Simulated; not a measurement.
## Geometry relaxation of Ru (part 2 of 3)

Ru (4 atoms in the cell); DFT PBEsol, scalar-relativistic, plane waves, PAW, spin-polarised; cutoff 420 eV, 1×1×14 k-mesh, Gaussian smearing of 0.05 eV, collinear spins. The structure derives from an entry of the Crystallography Open Database. It belongs to a series of runs on one base structure; here: ladder chain of atoms.

Geometry of the input (Å; fractional positions):
```
11.5000  0.0000  0.0000
0.0000  9.3000  0.0000
0.0000  0.0000  4.7388
Ru 0.3918  0.5000  0.0000
Ru 0.3918  0.5000  0.5000
Ru 0.6082  0.5000  0.0000
Ru 0.6082  0.5000  0.5000
```

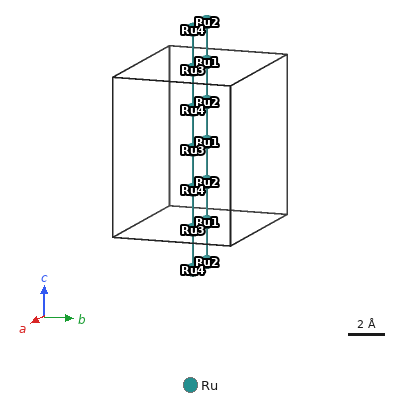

Fig. 1: The geometry at step 5 of the log (ball-and-stick view of the 2 repeat of the cell, with the vacuum cut short, seen slightly off an axis; bonded neighbours outside the cell are drawn too; atoms are numbered from 1 in the order of the input).

**Log, continued**
```
Crystal: 4 atoms, lattice volume = 492.230 Å³
Basis set: ecut = 420 eV, 9639 PW (Γ), exchange–correlation on 160×128×64 points (8 copies of the dense FFT grid, shifted against one another)
preconditioner: auto → LDOS  [metal: Δε(μ)=0.019 eV  Ē_g=4.359 eV  σ=0.050 eV  W_gap=0.21  n_scr=64 (ndim 8)  ℏωp=9.5 eV  f_vac=0.736  D(μ)=10.69/eV (n_scr^D=64)]
spin=Collinear: LDOS preconditioning applied to the charge; magnetization (m = ρ↑ − ρ↓) channel mixes plain (no charge-response kernel on spin).
the starting moments were not kept: the SCF closed with an absolute magnetisation of 4.0e-5 μB, where they sum to 6 μB in size (4 sites). That is at most 0.1 of that sum. Measured as dr2_m measures the in/out step, that magnetisation stands 7.2e-11 eV from none, at or under the dr2_threshold of 4.0e-7 eV: it is no larger than a step whose dr2_m would equal this threshold.
SCF 3 converged in 11 iterations: F = -23252.487223 eV  dr2 = 8.00e-9
relax step   3: F+E_penalty+E_count = -23252.48722313 eV  Δ(F+E_penalty+E_count) = -2.669e-2 eV  max|allowed force component| = 2.850e-1 eV/Å  Δτ_max = 0.0362 Å  P = -0.412 GPa  Ω = 492.230 Å³  energy of the carried Pulay correction = +4.489e-4 eV  fix = [a, b, alpha, beta, gamma]  reactions: a -0.423, b -0.012 GPa  (11 SCF iters, dr2 threshold 4.00e-7 eV, accepted)
Crystal: 4 atoms, lattice volume = 490.103 Å³
preconditioner: auto → Resta (q_TF=auto, 1.943 Å⁻¹)  ε∞=5.6  [insulator: Δε(μ)=0.065 eV  Ē_g=4.427 eV  σ=0.050 eV  W_gap=0.62  n_scr=64 (ndim 8)  ℏωp=9.5 eV  f_vac=0.737  D(μ)=9.16/eV (n_scr^D=52)  ε∞_Penn≈5.6  vacuum switching on, ρ_ref=1.4e-3 e/Å³]
spin=Collinear: Resta preconditioning applied to the charge; magnetization (m = ρ↑ − ρ↓) channel mixes plain (no charge-response kernel on spin).
the starting moments were not kept: the SCF closed with an absolute magnetisation of 9.2e-5 μB, where they sum to 6 μB in size (4 sites). That is at most 0.1 of that sum. Measured as dr2_m measures the in/out step, that magnetisation stands 4.4e-10 eV from none, at or under the dr2_threshold of 4.0e-7 eV: it is no larger than a step whose dr2_m would equal this threshold.
SCF 4 converged in 12 iterations: F = -23252.499314 eV  dr2 = 2.22e-10
relax step   4: F+E_penalty+E_count = -23252.49931417 eV  Δ(F+E_penalty+E_count) = -1.209e-2 eV  max|allowed force component| = 2.532e-2 eV/Å  Δτ_max = 0.0093 Å  P = -0.082 GPa  Ω = 490.103 Å³  energy of the carried Pulay correction = +5.155e-4 eV  fix = [a, b, alpha, beta, gamma]  reactions: a +0.040, b -0.012 GPa  (12 SCF iters, dr2 threshold 4.00e-7 eV, accepted)
Crystal: 4 atoms, lattice volume = 488.518 Å³
Basis set: ecut = 420 eV, 9583 PW (Γ), exchange–correlation on 160×128×64 points (8 copies of the dense FFT grid, shifted against one another)
preconditioner: auto → LDOS  [metal: Δε(μ)=0.052 eV  Ē_g=4.449 eV  σ=0.050 eV  W_gap=0.49  n_scr=14 (ndim 8)  ℏωp=9.5 eV  f_vac=0.737  D(μ)=9.77/eV (n_scr^D=60)]
spin=Collinear: LDOS preconditioning applied to the charge; magnetization (m = ρ↑ − ρ↓) channel mixes plain (no charge-response kernel on spin).
the starting moments were not kept: the SCF closed with an absolute magnetisation of 1.9e-4 μB, where they sum to 6 μB in size (4 sites). That is at most 0.1 of that sum. Measured as dr2_m measures the in/out step, that magnetisation stands 1.8e-9 eV from none, at or under the dr2_threshold of 1.9e-7 eV: it is no larger than a step whose dr2_m would equal this threshold.
SCF 5 converged in 11 iterations: F = -23252.501375 eV  dr2 = 2.55e-10
relax step   5: F+E_penalty+E_count = -23252.50137538 eV  Δ(F+E_penalty+E_count) = -2.061e-3 eV  max|allowed force component| = 3.356e-2 eV/Å  Δτ_max = 0.0020 Å  P = -0.015 GPa  Ω = 488.518 Å³  energy of the carried Pulay correction = +5.653e-4 eV  fix = [a, b, alpha, beta, gamma]  reactions: a +0.053, b -0.012 GPa  (11 SCF iters, dr2 threshold 1.89e-7 eV, accepted)
Crystal: 4 atoms, lattice volume = 487.483 Å³
Basis set: ecut = 420 eV, 9575 PW (Γ), exchange–correlation on 160×128×64 points (8 copies of the dense FFT grid, shifted against one another)
preconditioner: auto → LDOS  [metal: Δε(μ)=0.044 eV  Ē_g=4.455 eV  σ=0.050 eV  W_gap=0.41  n_scr=14 (ndim 8)  ℏωp=9.5 eV  f_vac=0.737  D(μ)=9.61/eV (n_scr^D=60)]
spin=Collinear: LDOS preconditioning applied to the charge; magnetization (m = ρ↑ − ρ↓) channel mixes plain (no charge-response kernel on spin).
the starting moments were not kept: the SCF closed with an absolute magnetisation of 1.0e-4 μB, where they sum to 6 μB in size (4 sites). That is at most 0.1 of that sum. Measured as dr2_m measures the in/out step, that magnetisation stands 4.7e-10 eV from none, at or under the dr2_threshold of 7.0e-8 eV: it is no larger than a step whose dr2_m would equal this threshold.
SCF 6 converged in 10 iterations: F = -23252.501888 eV  dr2 = 3.60e-10
relax step   6: F+E_penalty+E_count = -23252.50188778 eV  Δ(F+E_penalty+E_count) = -5.124e-4 eV  max|allowed force component| = 4.601e-3 eV/Å  Δτ_max = 0.0027 Å  P = -0.000 GPa  Ω = 487.483 Å³  energy of the carried Pulay correction = +5.979e-4 eV  fix = [a, b, alpha, beta, gamma]  reactions: a +0.010, b -0.013 GPa  (10 SCF iters, dr2 threshold 7.04e-8 eV, accepted)
Initial wavefunctions: pseudopotential atomic-orbital guess (no wavefunctions were taken with the density)
iter 1 solved again at ethr=5.19e-7 eV; its pass at ethr=3.10e-3 eV (dr2=3.32e-4 eV) is discarded
SCF iter   1: F=—  HF=-23252.500773 eV  |F-HF|=—  |Δ(HF+E_count)|=         —  Δρ=2.52e-5 (↑2.52e-5 ↓2.52e-5)  dr2=3.30e-6  dr2_m=3.35e-11  M=0.000 μB ∫|m|=0.000 μB  β_m=0.65  ethr=5.19e-7  ⟨swp⟩=4.0  Hψ=4818  notcnv=0
preconditioner: auto → LDOS  [metal: Δε(μ)=0.053 eV  Ē_g=4.461 eV  σ=0.050 eV  W_gap=0.49  n_scr=14 (ndim 8)  ℏωp=9.5 eV  f_vac=0.737  D(μ)=9.91/eV (n_scr^D=60)]
spin=Collinear: LDOS preconditioning applied to the charge; magnetization (m = ρ↑ − ρ↓) channel mixes plain (no charge-response kernel on spin).
SCF iter   2: F=—  HF=-23252.500972 eV  |F-HF|=—  |Δ(HF+E_count)|=   1.99e-4  Δρ=8.45e-6 (↑8.43e-6 ↓8.45e-6)  dr2=2.08e-7  dr2_m=2.91e-11  M=0.000 μB ∫|m|=0.000 μB  β_m=0.55  ethr=5.16e-9  ⟨swp⟩=2.2  Hψ=1042  notcnv=0
SCF iter   3: F=—  HF=-23252.500972 eV  |F-HF|=—  |Δ(HF+E_count)|=   2.39e-7  Δρ=3.20e-6 (↑3.19e-6 ↓3.20e-6)  dr2=4.67e-8  dr2_m=2.05e-11  M=0.000 μB ∫|m|=0.000 μB  β_m=0.66  ethr=3.25e-10  ⟨swp⟩=2.0  Hψ=941  notcnv=0
SCF iter   4: F=—  HF=-23252.500972 eV  |F-HF|=—  |Δ(HF+E_count)|=   2.11e-8  Δρ=7.90e-7 (↑7.71e-7 ↓7.90e-7)  dr2=5.87e-9  dr2_m=1.24e-11  M=0.000 μB ∫|m|=0.000 μB  β_m=0.79  ethr=7.30e-11  ⟨swp⟩=2.0  Hψ=900  notcnv=0
SCF iter   5: F=—  HF=-23252.500972 eV  |F-HF|=—  |Δ(HF+E_count)|=   2.34e-9  Δρ=2.52e-7 (↑2.40e-7 ↓2.52e-7)  dr2=8.67e-10  dr2_m=5.90e-12  M=0.000 μB ∫|m|=0.000 μB  β_m=0.81  ethr=9.18e-12  ⟨swp⟩=2.0  Hψ=908  notcnv=0
SCF iter   6: F=—  HF=-23252.500972 eV  |F-HF|=—  |Δ(HF+E_count)|=   1.24e-8  Δρ=8.29e-8 (↑8.29e-8 ↓7.88e-8)  dr2=1.02e-10  dr2_m=4.48e-12  M=0.000 μB ∫|m|=0.000 μB  β_m=0.76  ethr=1.35e-12  ⟨swp⟩=2.0  Hψ=962  notcnv=0
SCF iter   7: F=—  HF=-23252.500972 eV  |F-HF|=—  |Δ(HF+E_count)|=  1.42e-10  Δρ=4.41e-8 (↑4.41e-8 ↓3.70e-8)  dr2=1.15e-11  dr2_m=2.76e-12  M=0.000 μB ∫|m|=0.000 μB  β_m=0.88  ethr=1.00e-12  ⟨swp⟩=1.9  Hψ=706  notcnv=0
SCF iter   8: F=-23252.500972 eV  HF=-23252.500972 eV  |F-HF|=0.00e0  |Δ(HF+E_count)|=  1.09e-11  Δρ=1.35e-8 (↑1.30e-8 ↓1.35e-8)  dr2=8.36e-13  dr2_m=5.41e-13  M=0.000 μB ∫|m|=0.000 μB  ethr=1.00e-12  ⟨swp⟩=5.8  Hψ=3070  notcnv=0
the search or the solves at the SCF's close seem to have found levels that the self-consistency loop had missed (the run counts 2). By its estimate they hold under 1e-12 electrons; where the run keeps them, the occupations were computed again with them
the starting moments were not kept: the SCF closed with an absolute magnetisation of 1.5e-5 μB, where they sum to 6 μB in size (4 sites). That is at most 0.1 of that sum. Measured as dr2_m measures the in/out step, that magnetisation stands 1.1e-11 eV from none, at or under the dr2_threshold of 1.4e-11 eV: it is no larger than a step whose dr2_m would equal this threshold.
SCF 7 converged in 8 iterations: F = -23252.500972 eV  dr2 = 8.36e-13
relax step   7: F+E_penalty+E_count = -23252.50097205 eV  Δ(F+E_penalty+E_count) = +9.157e-4 eV  max|allowed force component| = 4.332e-3 eV/Å  Δτ_max = 0.0000 Å  P = +0.001 GPa  Ω = 487.483 Å³  fix = [a, b, alpha, beta, gamma]  reactions: a +0.011, b -0.013 GPa  stress off target by 5.73e-3 GPa on what of the cell is left free  SCF on the basis re-selected at this cell (its energy is not comparable with the rows above)  (8 SCF iters)
```

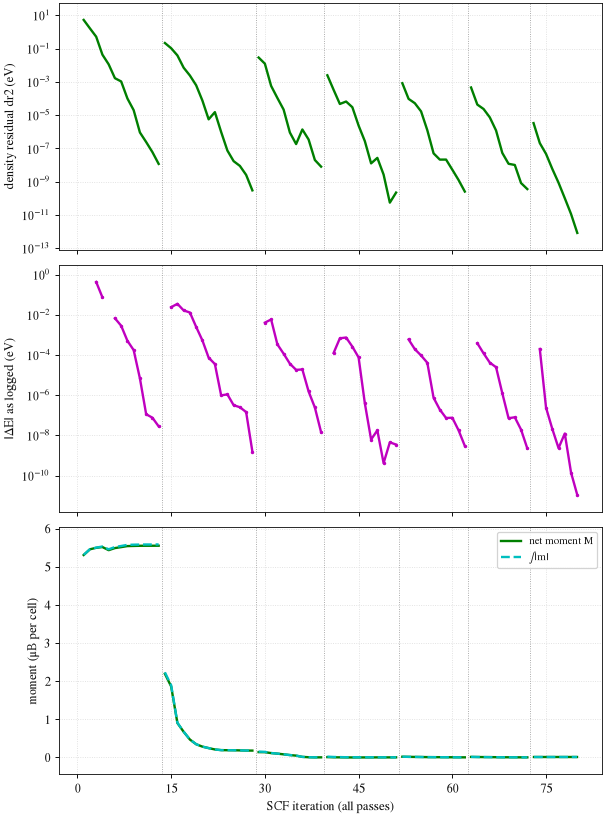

Fig. 2: Convergence of the self-consistent field: density residual dr2, size of the energy change and magnetic moment against the SCF iteration. The dotted lines part the SCF passes of the relaxation: geometry steps, rejected trials and re-solves on a re-selected basis. The 7 passes take 8 to 15 iterations each, 80 in all. The net moment goes from 5.3 to 0.0 μB per cell, and ∫|m| falls to zero.

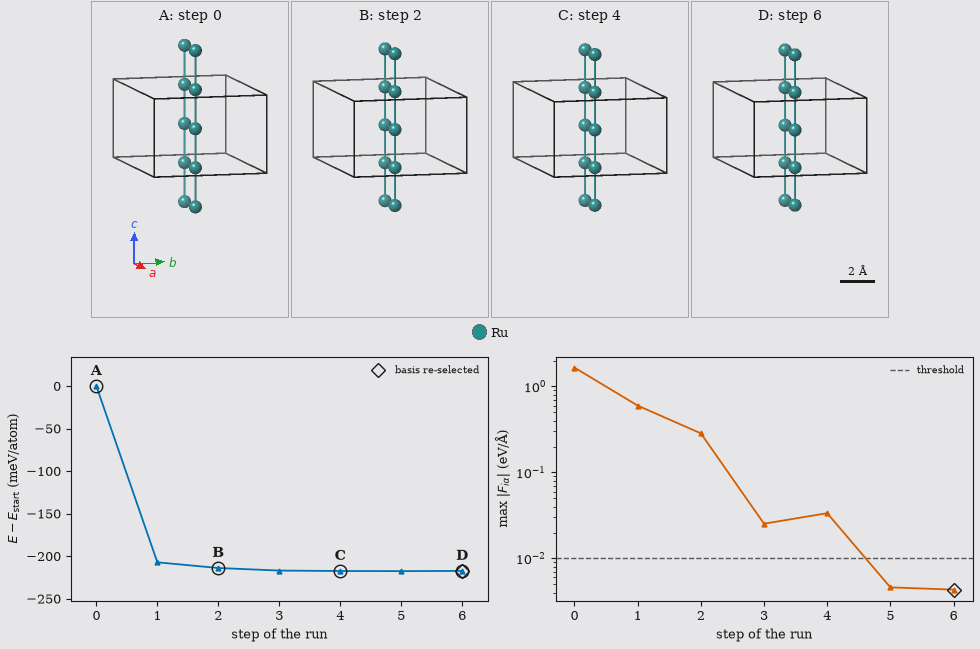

Fig. 3: Frames of the relaxation (ball-and-stick view of the cell of the calculation, with the vacuum cut short, with bonded neighbours outside it, seen slightly off an axis) above the curves, on which the letters mark them (the first geometry is step 0 here and step 1 in the log).

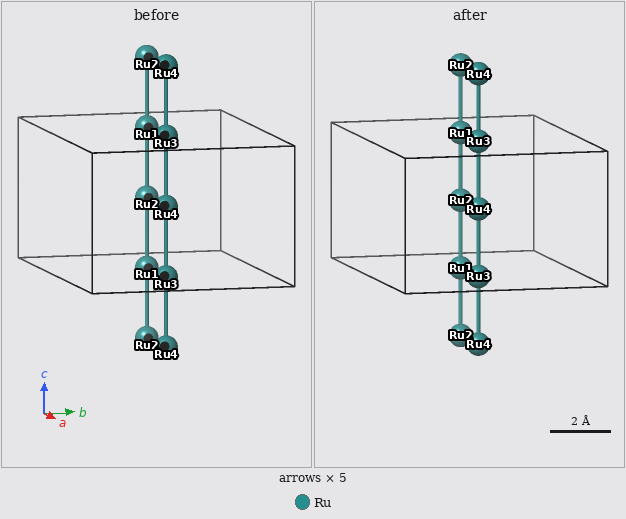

Fig. 4: Before (left) and after (right) the relaxation, at one scale (ball-and-stick view of the cell of the calculation, with the vacuum cut short, with bonded neighbours outside it, seen slightly off an axis). The black arrows give the displacements (without the part carried along by the change of the cell), magnified 5 times. After 5 geometry steps the energy has fallen by 217 meV per atom. The largest force component goes from 1.7 to 0.0043 eV/Å. The largest moves relative to the cell, 0.10 Å, are those of Ru1, Ru2, Ru3 and Ru4. Along the periodic axis the drawn cell goes c 4.739 → 4.558 Å (−3.8 %). Among the contacts that change: Ru1–Ru3 2.488 → 2.287 Å, Ru1–Ru2 2.369 → 2.279 Å. A last SCF at the same geometry on a re-selected plane-wave basis shifts the energy by +0.2 meV per atom. (Atoms are counted from 1 in the order of the input.)

```
basis re-selected at this cell: Δ(F+E_penalty+E_count) = +9.157e-4 eV, ΔP = +0.001 GPa vs the last step (what re-selecting the basis moved, of the pressure what is left beyond the Pulay correction that the steps carried, after the strain that the cell walked since its last selection, with what the two solves' SCF thresholds leave and, on support functions, any second-order correction that the steps lacked; it is no measure of the basis error at this ecutwfc). This SCF's stress stands 5.73e-3 GPa from its target on what of the cell is left free (relax.cell.stress_tol is 3.00e-2 GPa) and its largest allowed force component is 4.33e-3 eV/Å (relax.f_tol is 1.00e-2 eV/Å): within both
WARN: The output density's exchange-correlation potential varies sharply where the density is thin. Do not read a vacuum level from v_tot or v_xc, or from such a field of the output density. On a cell that repeats whose density bears no net charge and no dipole along the vacuum's axis use v_es (v_loc + v_h of the components); under efield.dipole_correction with no amplitude use v_es + v_field, which holds any external_charges[].barrier, or the levels of the report's work_function block, which leave it out; under a non-zero efield.amplitude the vacuum is tilted and has no level; on a cell that repeats and bears such a dipole with no correction it is tilted too, and efield.dipole_correction with no amplitude gives each side of its ramp a level where efield: is served; in a cell that repeats whose density bears a net charge (total_charge, or a fill off its count) it is curved and has none; of a slab under crystal.periodic whose density bears no net charge use v_es, which has a level on each side, short of where the two are joined; of another it falls or rises all the way out and has none; of a slab beside external_charges read slab_vacuum_level instead, which it has where they leave it neutral. The grid or the basis barely resolves most such structure, and the values can differ between equally converged runs; as a rule a tighter scf.convergence.dr2_threshold does not remove it. Where the density itself ripples (under the LDA too) a higher basis.ecutwfc lessens it. The files hold the spikes' plane waves up to the density's cutoff. Files: v_tot_of_output_density and the like, and their columns of v_z.tsv (output.write_potential); v_xc_of_output_density and the like, and their columns of v_comp_z.tsv (output.write_potential_components). Measured: with its Gaussian average of σ = 0.25 Å subtracted twice, the exchange-correlation potential is over 0.1 eV at 7916 of the grid points where the equally averaged density (valence and model cores) is under 1e-3 e/Å³, and 1.18 eV at the most among them, at an averaged density of 2.4e-5 e/Å³. The input density's (outcome.potential() and, of a run that writes arrays, v_tot and v_xc) is over 0.1 eV, so measured, at 7916 points of its own thin density, 1.18 eV at the most. See output.write_potential in the manual, Limitations
SCF converged after 8 iterations
Magnetization: 0.0000 μB (32.0000 up, 32.0000 down)
Absolute magnetization: 0.0000 μB (∫|ρ↑−ρ↓|, with the PAW one-centre terms)
Spin contamination: 0.0000 ħ² per cell (⟨S²⟩ above its minimum at these occupations)
Per-site moments (μB) at R_I (Å): [(1.6566345337627654e-6, 0.9400978999860266), (1.6566345337627656e-6, 0.9400978999860266), (1.656634533750951e-6, 0.9400978999860266), (1.656634533750951e-6, 0.9400978999860266)]
Free energy (F): -23252.500972 eV
Harris-Foulkes:  -23252.500972 eV  (|F-HF|=0.00e0)
```

Cost: a run of the PBEsol cell relaxation behind this (4 atoms in its input) needed 3.8 min of wall time on 2 threads of Arm Neoverse N1, with a peak memory of 0.84 GiB. The command was `dft run input.yaml --threads 2 --pin off --max-ram 5120MiB --backend cpu --events-out ev --progress --plain --runs-dir out`. The host was shared with other jobs. The program was a development build.
